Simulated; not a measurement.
Input file:

```
crystal:
  lattice:
    - [-1.8972662909, -3.2861616113, 0.0]
    - [1.8972662909, -3.2861616113, 0.0]
    - [0.4743165727, -1.9169276066, 18.9014731021]
  atoms:
    - { symbol: Ga, position: [0.9828952601, 0.9572381502, 0.1026284396] }
    - { symbol: Ga, position: [0.2606730378, 0.1516825946, 0.4359617729] }
    - { symbol: Ga, position: [0.5384508156, 0.3461270391, 0.7692951062] }
    - { symbol: Ga, position: [0.9615547399, 0.9038868498, 0.2306715604] }
    - { symbol: Ga, position: [0.2393325177, 0.0983312943, 0.5640048938] }
    - { symbol: Ga, position: [0.5171102955, 0.2927757387, 0.8973382271] }
    - { symbol: P, position: [0.8792191508, 0.6980478769, 0.7246850955] }
    - { symbol: P, position: [0.3236635952, 0.309158988, 0.0580184288] }
    - { symbol: P, position: [0.601441373, 0.5036034324, 0.3913517622] }
    - { symbol: P, position: [0.8985641826, 0.7464104565, 0.6086149045] }
    - { symbol: P, position: [0.1763419604, -0.0591450991, 0.9419482378] }
    - { symbol: P, position: [0.6207864048, 0.551966012, 0.2752815712] }
basis:
  ecutwfc: 420
kpoints:
  mp_grid: { grid: [8, 8, 2] }
hamiltonian:
  xc: lda
  pseudopotentials: { kind: paw, paw: { folder: soft_1 } }
scf:
  occupations: { method: gaussian, width: 0.05 }
output:
  forces: true
  stress: true
  eigenvalues: true
  write_density: true
  write_potential: true
  elf: true
  volumetric_format: npy
```

Launched as:

```sh
dft run input.yaml --threads 2 --pin off --max-ram 4096MiB --backend cpu --events-out ev --progress --plain --runs-dir out
```

Below, planes, directions and counts refer to the conventional cell (a = 6.57 Å, b = 3.79 Å, c = 19.10 Å, α = 90.00°, β = 98.24°, γ = 90.00°).

Space group C2/m; a point of a scan over the structure, not its minimum; a structure from a database of computed crystals, not necessarily the ambient phase; not relaxed (largest force 0.4 eV/Å); PAW files of the earlier set (soft_1).

Method: DFT LDA, scalar-relativistic, plane waves, PAW.

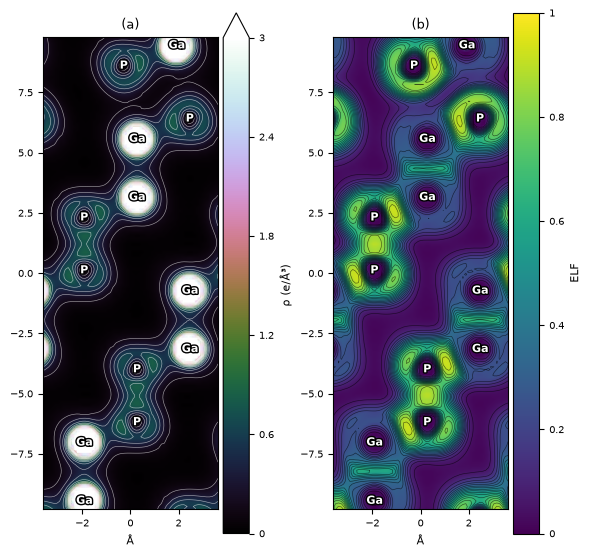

GaP. (a) valence electron density; (b) ELF on the (010) plane of the conventional cell.

Describe what can be read from this map.

Answer. Atoms in the plane: Ga and P.
P–P (2.19 Å): ρ is about 0.77 e/Å³ halfway; the ELF peaks at about 0.90 between the atoms.
Ga–P (2.35 Å): ρ at the midpoint is about 0.54 e/Å³; the ELF peaks at about 0.90 in the valence shell of P, 0.9 Å from its nucleus, and is about 0.70 at the midpoint.
Ga–Ga (2.42 Å): ρ is about 0.42 e/Å³ halfway; the ELF peaks at about 0.60 between the atoms.
Between the atoms the lowest density in this plane is 0.02 e/Å³.

Does the calculation make it a metal, or give it a gap?

Answer. It has no gap at the Fermi level at this level of theory.

The LDA single point behind this (12 atoms in its input) needed 26 s of wall time on 2 threads of Intel Xeon 6975P-C (Granite Rapids), with a peak memory of 0.99 GiB. The host was shared, and the program was a development build.
